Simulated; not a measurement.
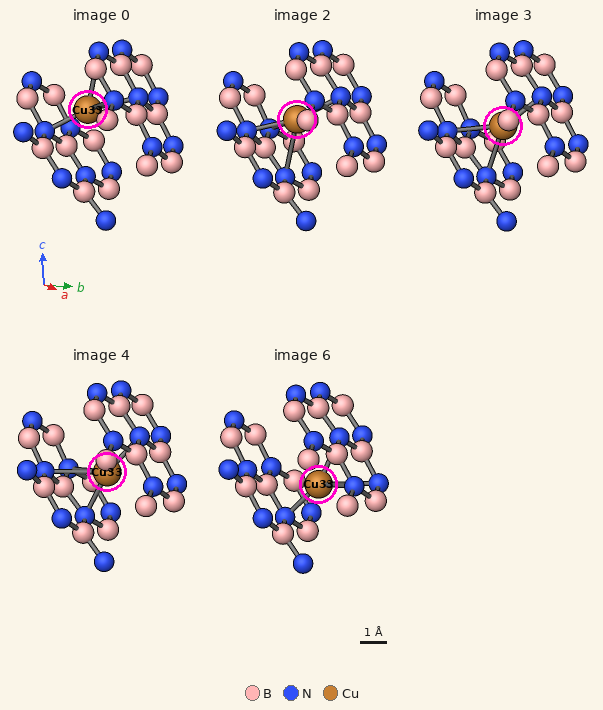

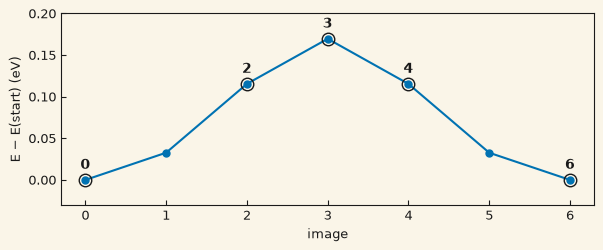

A search for the minimum-energy path of a defect cell of composition CuB₁₆N₁₆ (cell charge +1) (33 atoms in the cell) by the nudged elastic band. Images are numbered from 0 (start) to 6 (end). The picture is a ball-and-stick view of the atoms within 4.0 Å of the middle of the path, seen slightly off an axis. The moving atom is ringed, with any periodic copies. Bonds to atoms that aren't drawn are left out.

The calculation used DFT PBE+D3(BJ), scalar-relativistic, plane waves, PAW. Settings: plane-wave cutoff 420 eV; k-point mesh 2 × 2 × 2; Gaussian smearing 0.02 eV; 5 movable images; climbing image.

Q: Describe the mechanism and the energy profile.

A: The two ends have the same energy, and the highest point, image 3, lies 0.170 eV above the start. The Cu atom travels furthest, 1.91 Å from end to end, along [0 1 −1], on a path that bends up to 0.23 Å away from the straight line. At the highest image its nearest neighbour (N) is 1.95 Å away, against 1.95 Å at the start, and the surrounding atoms stand up to 0.17 Å off the mean of their end positions. The band converged in 9 iterations, with a climbing image at the top.

Limits of the set-up: the periodic images lie only 6.7 Å apart, so the values are limited by the cell's size; the cell is charged, on a uniform background, and energies carry no finite-size correction.

Cost: a run of the PBE+D3(BJ) path search behind this (33 atoms in its input) took 3.4 min of wall time on 4 threads of Arm Neoverse V2, with a peak memory of 1.5 GiB. The command was `dft run input.yaml --threads 4 --pin off --max-ram 8192MiB --backend cpu --events-out ev --progress --plain --runs-dir out`. The host was shared, and the program was a development build.
